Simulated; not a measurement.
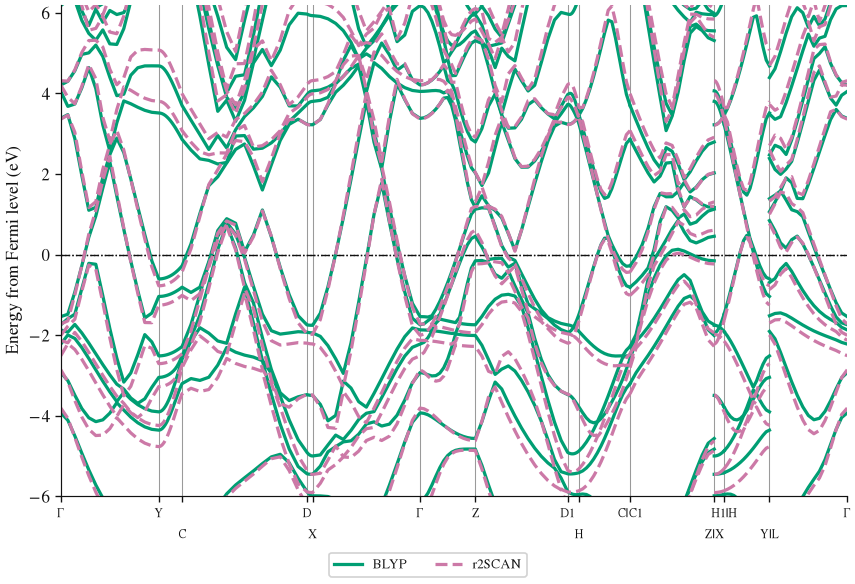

Band structures of Ge, space group Fmmm, 4 atoms in the primitive cell (a = 5.87 Å, b = 5.75 Å, c = 3.90 Å, α = 72.06°, β = 68.71°, γ = 39.23°), by two methods on the same cell. Each is counted from its own Fermi level.

> What changes from one method to the other?

Both give a metal. Levels within 1 eV of the Fermi level in either run differ by 0.10 eV on average and by 0.21 eV at most (between Y and C). Filled levels 1 to 5 eV under it lie 0.23 eV deeper on average in r2SCAN than in BLYP.

Settings. BLYP: built-in PAW, no spin polarisation, no spin-orbit coupling, 5×5×5 k mesh, 420 eV cutoff, Fermi-Dirac smearing of 0.05 eV. r2SCAN: built-in PAW, no spin polarisation, no spin-orbit coupling, 7×7×7 k mesh, 500 eV cutoff, Fermi-Dirac smearing of 0.05 eV.

In reduced coordinates of the cell that was run, Y is (0.5, 0, 0.5), C is (0.5, 0.108, 0.608), D is (0.029, 0.5, 0.529), X is (0, 0.5, 0.5), Z is (0.5, 0.5, 0), D1 is (0.971, 0.5, 0.471), H is (0.91, 0.41, 0.5), C1 is (0.5, 0.892, 0.392), H1 is (0.09, 0.59, 0.5) and L is (0.5, 0.5, 0.5). Bands are joined in order of energy. The cell is at 6 GPa in BLYP and −2 GPa in r2SCAN. The PAW data sets were made with another functional. The k mesh is thin for a metal, so its Fermi level is uncertain. This isn't the form of Ge at room conditions, which is diamond.

Wall time of the runs with 4 atoms in the input: BLYP band structure, 15 s on 2 threads of Arm Neoverse V1; r2SCAN band structure, 48 s on 2 threads of Arm Neoverse N1. Launch command: `dft run input.yaml --threads 2 --pin off --max-ram 5632MiB --backend cpu --events-out ev --progress --plain --runs-dir out`. This isn't a like-for-like benchmark. The hosts were shared with other jobs. The program was a development build.
